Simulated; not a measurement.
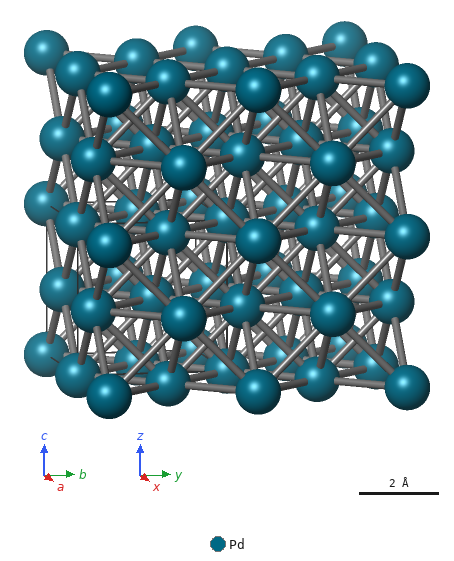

A scan of solid Pd (Fm-3m): the cell is strained equally along x and y and separately along z, with the atoms kept at their fractional coordinates. x, y and z are the Cartesian axes of the input. The picture shows the reference cell. A ball-and-stick model of the conventional cell (4 times the calculation's cell), repeated 2 × 2 × 2 with one cell outlined, seen slightly off an axis. Lengths and directions refer to the drawn axes.

Computed with DFT PBE, scalar-relativistic, plane waves, PAW. Settings: plane-wave cutoff 420 eV; k-point mesh 20 × 20 × 20; occupations gaussian; smearing width 0.15 eV; no spin polarisation. Energies (free energies at the smearing named) are counted from the cell as listed in its source, which wasn't relaxed.

```xyz
1
Lattice="0.0000 1.9449 1.9449 1.9449 0.0000 1.9449 1.9449 1.9449 0.0000" Properties=species:S:1:pos:R:3 pbc="T T T"
Pd    0.0000    0.0000    0.0000
```

What energies does the calculation give on a grid with rows −0.050, −0.025, 0.000, 0.025, 0.050 and columns −0.050, −0.025, 0.000, 0.025, 0.050 (strain along x and y; strain along z)?

Rows: strain along x and y; columns: strain along z; values in meV/atom.

```tsv
	−0.050	−0.025	0.000	0.025	0.050
−0.050	368	267	189	132	93
−0.025	181	112	62	30	13
0.000	67	25	0	−11	−10
0.025	9	−8	−13	−6	11
0.050	−3	−1	12	35	64
```

In pairs of (strain along x and y; strain along z): the lowest computed point lies at (0.025, 0.000) (−13 meV/atom), the highest at (−0.050, −0.050) (368 meV/atom). The valley is tilted: raising the in-plane strain is made harder by raising the strain along z (cross term 0.80 of the geometric mean of the two curvatures). Over the ranges scanned the energy rises more along the first axis, the in-plane strain. The pressure runs from −13.1 GPa at (0.050, 0.050) to 55.5 GPa at (−0.050, −0.050).

Time and hardware: 24 of the runs behind this (PBE single point) took 2.5 to 8.9 s of wall time each (median 6.6 s), on one thread of Arm Neoverse V1. Launch command: `dft run input.yaml --threads 1 --pin off --max-ram 2560MiB --backend cpu --events-out ev --progress --plain --runs-dir out`. The hosts were shared, and the program was a development build.
